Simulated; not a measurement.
## Geometry relaxation of Ru (part 1 of 2)

The run: geometry relaxation of Ru (slab, 3 atoms in the cell). Method and program: DFT PBE, scalar-relativistic, plane waves, PAW, no spin polarisation.

The structure derives from an entry of the Crystallography Open Database. The input holds or restrains some coordinates. Figures and captions count atoms from 1; the log counts them from 0 in places.

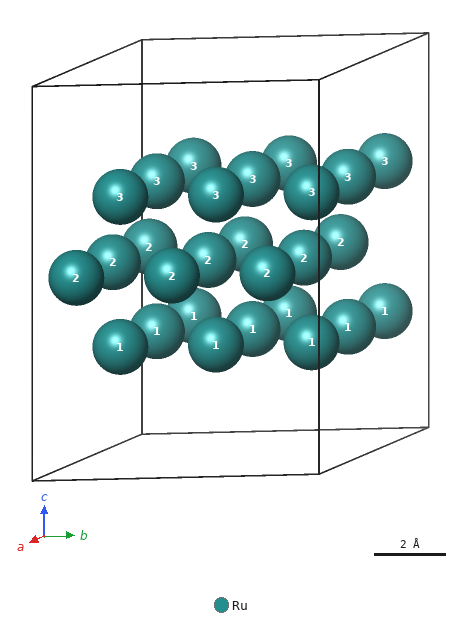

**Figure 1.** The structure as given in the input (spheres-only view of the 3 × 3 repeat of the cell, with the vacuum cut short, seen slightly off an axis; atoms are numbered from 1 in the order of the input). An atom can appear more than once, as a periodic image.

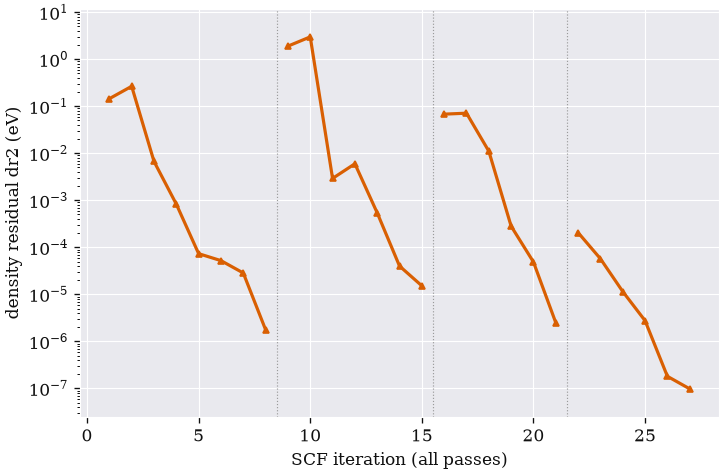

**Figure 2.** Convergence of the self-consistent field: density residual dr2 against the SCF iteration. The dotted lines part the SCF passes of the relaxation: geometry steps, rejected trials and re-solves on a re-selected basis. The passes take 8, 7, 6 and 6 iterations.

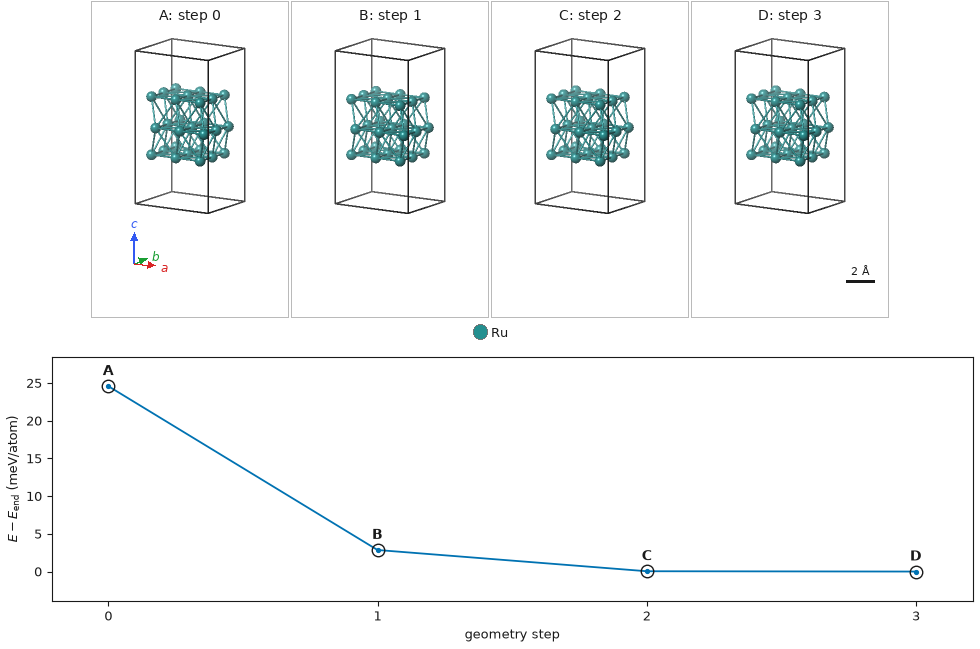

**Figure 3.** Frames of the restrained relaxation (ball-and-stick view of the 3 × 3 repeat of the cell, with the vacuum cut short, seen slightly off an axis) above the curves, on which the letters mark them (the first geometry is step 0 here and step 1 in the log).

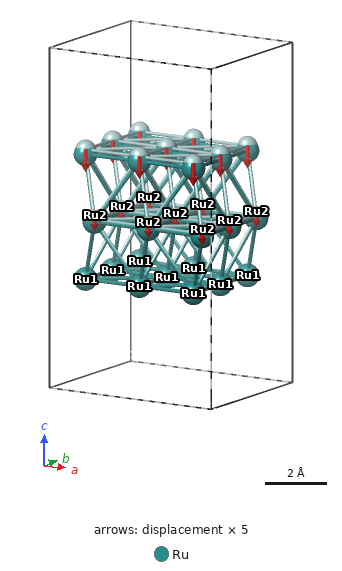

**Figure 4.** Start (faint) and end (solid) with the displacements as red arrows, magnified 5 times (ball-and-stick view of the 3 × 3 repeat of the cell, with the vacuum cut short, seen slightly off an axis). Ru3 moves most: 0.15 Å. The lattice vectors keep their values. Among the contacts that change: Ru1–Ru2 2.661 → 2.600 Å. Over 3 geometry steps the energy falls by 24.6 meV per atom. The largest force component goes from 0.93 to 0.00064 eV/Å. (Atoms are counted from 1 in the order of the input.)

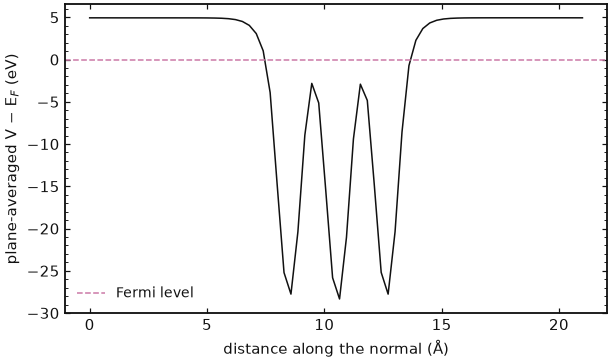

**Figure 5.** Plane average of the electrostatic potential energy of an electron across the cell, from the Fermi level. The vacuum level lies 4.94 eV above the Fermi level.

The input and output of the run follow.

### The input
```yaml
crystal:
  lattice:
    - [2.7200250913, 0.0, 0.0]
    - [-1.3600125457, 2.355610828, 0.0]
    - [0.0, 0.0, 21.2967694969]
  atoms:
    - { symbol: Ru, position: [0.3333333333, 0.6666666667, 0.3991215664] }
    - { symbol: Ru, position: [0.6666666667, 0.3333333333, 0.5] }
    - { symbol: Ru, position: [0.3333333333, 0.6666666667, 0.6008784336] }
basis:
  ecutwfc: 420
kpoints:
  mp_grid: { grid: [12, 12, 1] }
hamiltonian:
  xc: pbe
scf:
  occupations: { method: gaussian, width: 0.1 }
output:
  forces: true
  eigenvalues: true
relax:
  adjacent_minimum: "off"
  f_tol: 0.03
  max_steps: 70
  constraints: [{ sites: [0] }]
efield:
  axis: 3
  dipole_correction: true
```

Command:
```bash
dft run input.yaml --threads 1 --pin off --max-ram 2560MiB --backend cpu --events-out ev --progress --plain --runs-dir out
```

### Output
```
Engine: dft, aarch64-unknown-linux-gnu
Pseudopotentials: kind: paw
Pseudopotential: Ru, paw, valence charge 16, recommended cutoff 420 eV (normal), Ru.paw
Functional definition: PBE
  parameter kappa = 0.804
  parameter beta = 0.06672455060314922
  exchange = pbe_x(kappa = kappa, mu = beta*pi^2/3)
  correlation = pbe_c(beta = beta)
Crystal: 3 atoms, lattice volume = 136.455 Å³
Basis set: ecut = 420 eV, 2693 PW (Γ), exchange–correlation on 40×40×288 points (8 copies of the dense FFT grid, shifted against one another)
Bands: 29, of which v1, the nominal top of the filled ones, is band 24 counted from 1 (23 counted from 0)
Symmetry: 6 space group operations
k-points: 19 of 144 (time reversal used)
Non-local potential: Ru, projectors of the file, l = 0: 3, l = 1: 2, l = 2: 2, l = 3: 1
PAW form: soft (Blöchl's): semilocal exchange-correlation on the pseudo side does not see the compensation charge
PAW one-centre angular grid: Ru, 590 points (default); XC on 64 Gauss nodes
Initial density: superposition of atomic densities (neutral atoms: chi_scale 0, normalization atom), corrected by the library's trained network
Initial wavefunctions: pseudopotential atomic-orbital guess
Functional: x = pbe(κ = 0.804, μ = 0.2195149727645171), c = pbe(β = 0.06672455060314922)
SCF iter   1: F=—  HF=-17633.995392 eV  |F-HF|=—  |Δ(HF+E_count)|=         —  Δρ=7.93e-3  dr2=1.45e-1  ethr=1.77e-3  p=0.000 e·Å  D=4.10e-14 V/Å  ΔV_dip=-0.00 eV  dr2_dipole=2.27e-6  V_vac-E_F(+/−)=4.67/4.67 eV  ⟨swp⟩=7.3  Hψ=2599  notcnv=0
efield: sawtooth ramp at fractional position 0.9500 (placed from the atoms, in the widest stretch of the axis that holds none; the zero of the levels goes with the place), width 0.1000; the density the first Hamiltonian is built on has a dipole p = 0.000 e·Å; the dipole correction subtracts the counter field D = 4.10e-14 V/Å, which shifts the + side's vacuum level by -0.00 eV against the − side's; the planar-averaged density in the ramp window peaks in size at 9.4e-6 e/Å³
preconditioner: auto → LDOS  [insulator: Δε(μ)=0.106 eV  Ē_g=4.350 eV  σ=0.100 eV  W_gap=0.53  n_scr=14 (ndim 8)  ℏωp=15.6 eV  f_vac=0.618  D(μ)=1.84/eV (n_scr^D=10)  ε∞_Penn≈13.8  β→1.0]
SCF iter   2: F=—  HF=-17634.005921 eV  |F-HF|=—  |Δ(HF+E_count)|=   1.05e-2  Δρ=8.86e-3  dr2=2.66e-1  ethr=3.01e-4  p=0.000 e·Å  D=2.91e-5 V/Å  ΔV_dip=-0.00 eV  dr2_dipole=1.24e-5  V_vac-E_F(+/−)=4.84/4.84 eV  ⟨swp⟩=2.3  Hψ=1048  notcnv=0  defer=8
SCF iter   3: F=—  HF=-17633.989177 eV  |F-HF|=—  |Δ(HF+E_count)|=   1.67e-2  Δρ=1.59e-3  dr2=6.72e-3  ethr=3.01e-4  p=0.000 e·Å  D=1.59e-5 V/Å  ΔV_dip=-0.00 eV  dr2_dipole=9.18e-8  V_vac-E_F(+/−)=4.87/4.87 eV  ⟨swp⟩=2.3  Hψ=740  notcnv=0  defer=8
SCF iter   4: F=—  HF=-17633.989036 eV  |F-HF|=—  |Δ(HF+E_count)|=   1.41e-4  Δρ=3.73e-4  dr2=8.29e-4  ethr=1.40e-5  p=0.000 e·Å  D=2.04e-6 V/Å  ΔV_dip=-0.00 eV  dr2_dipole=3.96e-7  V_vac-E_F(+/−)=4.91/4.91 eV  ⟨swp⟩=2.0  Hψ=777  notcnv=0  defer=6
SCF iter   5: F=—  HF=-17633.988989 eV  |F-HF|=—  |Δ(HF+E_count)|=   4.74e-5  Δρ=1.55e-4  dr2=7.34e-5  ethr=1.73e-6  p=0.000 e·Å  D=6.58e-6 V/Å  ΔV_dip=-0.00 eV  dr2_dipole=1.73e-6  V_vac-E_F(+/−)=4.95/4.95 eV  ⟨swp⟩=2.0  Hψ=712  notcnv=0  defer=5
SCF iter   6: F=—  HF=-17633.988993 eV  |F-HF|=—  |Δ(HF+E_count)|=   4.54e-6  Δρ=8.74e-5  dr2=5.22e-5  ethr=4.69e-8  p=-0.000 e·Å  D=-6.50e-6 V/Å  ΔV_dip=0.00 eV  dr2_dipole=9.67e-6  V_vac-E_F(+/−)=4.97/4.97 eV  ⟨swp⟩=10.1  Hψ=2893  notcnv=0
SCF iter   7: F=—  HF=-17633.988991 eV  |F-HF|=—  |Δ(HF+E_count)|=   1.82e-6  Δρ=5.84e-5  dr2=2.85e-5  ethr=1.09e-7  p=0.000 e·Å  D=6.86e-6 V/Å  ΔV_dip=-0.00 eV  dr2_dipole=6.86e-6  V_vac-E_F(+/−)=4.97/4.97 eV  ⟨swp⟩=1.5  Hψ=569  notcnv=0
SCF iter   8: F=-17633.988990 eV  HF=-17633.988991 eV  |F-HF|=1.37e-6  |Δ(HF+E_count)|=   1.04e-7  Δρ=1.85e-5  dr2=1.77e-6  ethr=4.69e-8  p=0.000 e·Å  D=3.42e-6 V/Å  ΔV_dip=-0.00 eV  dr2_dipole=2.45e-7  V_vac-E_F(+/−)=4.98/4.98 eV  ⟨swp⟩=5.3  Hψ=2006  notcnv=0
SCF 1 converged in 8 iterations: F = -17633.988990 eV  dr2 = 1.77e-6
  greatest PAW one-centre occupation: 0.998 electrons in one spin orbital (limit 2), on the Ru atom at site 0 (counted from 0), in its partial waves of l = 0
relax step   1: F+E_penalty+E_count = -17633.98898984 eV  Δ(F+E_penalty+E_count) = +0.000e0 eV  max|allowed force component| = 9.302e-1 eV/Å  Δτ_max = 0.0000 Å  (8 SCF iters, dr2 threshold 2.25e-5 eV, accepted)
Initial density: handed on by an earlier stage of this run
Initial wavefunctions: those handed on with the density
SCF iter   1: F=—  HF=-17634.122558 eV  |F-HF|=—  |Δ(HF+E_count)|=         —  Δρ=1.68e-2  dr2=1.90e0  ethr=3.10e-3  p=0.000 e·Å  D=2.97e-6 V/Å  ΔV_dip=-0.00 eV  dr2_dipole=4.57e-1  V_vac-E_F(+/−)=4.90/4.90 eV  ⟨swp⟩=5.2  Hψ=1616  notcnv=0  defer=2
efield: sawtooth ramp at fractional position 0.9500 (handed on by an earlier solve), width 0.1000; the density the first Hamiltonian is built on has a dipole p = 0.000 e·Å; the dipole correction subtracts the counter field D = 2.97e-6 V/Å, which shifts the + side's vacuum level by -0.00 eV against the − side's; the planar-averaged density in the ramp window peaks in size at 2.3e-6 e/Å³
preconditioner: auto → LDOS  [metal: Δε(μ)=0.080 eV  Ē_g=4.581 eV  σ=0.100 eV  W_gap=0.39  n_scr=14 (ndim 8)  ℏωp=15.6 eV  f_vac=0.627  D(μ)=2.18/eV (n_scr^D=10)  β→1.0]
SCF iter   2: F=—  HF=-17634.151387 eV  |F-HF|=—  |Δ(HF+E_count)|=   2.88e-2  Δρ=2.19e-2  dr2=2.99e0  ethr=3.10e-3  p=-0.002 e·Å  D=-2.75e-3 V/Å  ΔV_dip=0.06 eV  dr2_dipole=6.31e-1  V_vac-E_F(+/−)=5.05/4.99 eV  ⟨swp⟩=2.4  Hψ=933  notcnv=0  defer=8
SCF iter   3: F=—  HF=-17634.056154 eV  |F-HF|=—  |Δ(HF+E_count)|=   9.52e-2  Δρ=1.88e-3  dr2=2.92e-3  ethr=3.10e-3  p=0.001 e·Å  D=1.28e-3 V/Å  ΔV_dip=-0.03 eV  dr2_dipole=4.93e-5  V_vac-E_F(+/−)=4.92/4.95 eV  ⟨swp⟩=2.1  Hψ=691  notcnv=0  defer=8
SCF iter   4: F=—  HF=-17634.054361 eV  |F-HF|=—  |Δ(HF+E_count)|=   1.79e-3  Δρ=1.01e-3  dr2=5.99e-3  ethr=6.09e-6  p=0.000 e·Å  D=4.61e-4 V/Å  ΔV_dip=-0.01 eV  dr2_dipole=6.95e-4  V_vac-E_F(+/−)=4.94/4.95 eV  ⟨swp⟩=3.1  Hψ=1296  notcnv=0  defer=8
SCF iter   5: F=—  HF=-17634.054262 eV  |F-HF|=—  |Δ(HF+E_count)|=   9.84e-5  Δρ=4.49e-4  dr2=5.41e-4  ethr=6.09e-6  p=0.001 e·Å  D=8.76e-4 V/Å  ΔV_dip=-0.02 eV  dr2_dipole=8.69e-6  V_vac-E_F(+/−)=4.93/4.95 eV  ⟨swp⟩=2.0  Hψ=774  notcnv=0  defer=8
SCF iter   6: F=—  HF=-17634.054182 eV  |F-HF|=—  |Δ(HF+E_count)|=   8.03e-5  Δρ=1.43e-4  dr2=4.00e-5  ethr=1.13e-7  p=0.001 e·Å  D=8.22e-4 V/Å  ΔV_dip=-0.02 eV  dr2_dipole=7.64e-7  V_vac-E_F(+/−)=4.93/4.94 eV  ⟨swp⟩=8.6  Hψ=3272  notcnv=0
SCF iter   7: F=-17634.054181 eV  HF=-17634.054194 eV  |F-HF|=1.33e-5  |Δ(HF+E_count)|=   1.25e-5  Δρ=6.01e-5  dr2=1.52e-5  ethr=8.32e-8  p=0.001 e·Å  D=9.44e-4 V/Å  ΔV_dip=-0.02 eV  dr2_dipole=2.13e-6  V_vac-E_F(+/−)=4.92/4.94 eV  ⟨swp⟩=7.7  Hψ=2456  notcnv=0
SCF 2 converged in 7 iterations: F = -17634.054181 eV  dr2 = 1.52e-5
  greatest PAW one-centre occupation: 0.998 electrons in one spin orbital (limit 2), on the Ru atom at site 2 (counted from 0), in its partial waves of l = 0
relax step   2: F+E_penalty+E_count = -17634.05418094 eV  Δ(F+E_penalty+E_count) = -6.519e-2 eV  max|allowed force component| = 4.521e-1 eV/Å  Δτ_max = 0.1962 Å  (7 SCF iters, dr2 threshold 5.41e-5 eV, accepted)
```

Time and hardware: a run of the PBE relaxation behind this (3 atoms in its input) took 31 s on one thread of Intel Xeon at 2.7 GHz, with a peak memory of 0.39 GiB. The host was shared with other jobs. The program was a development build.
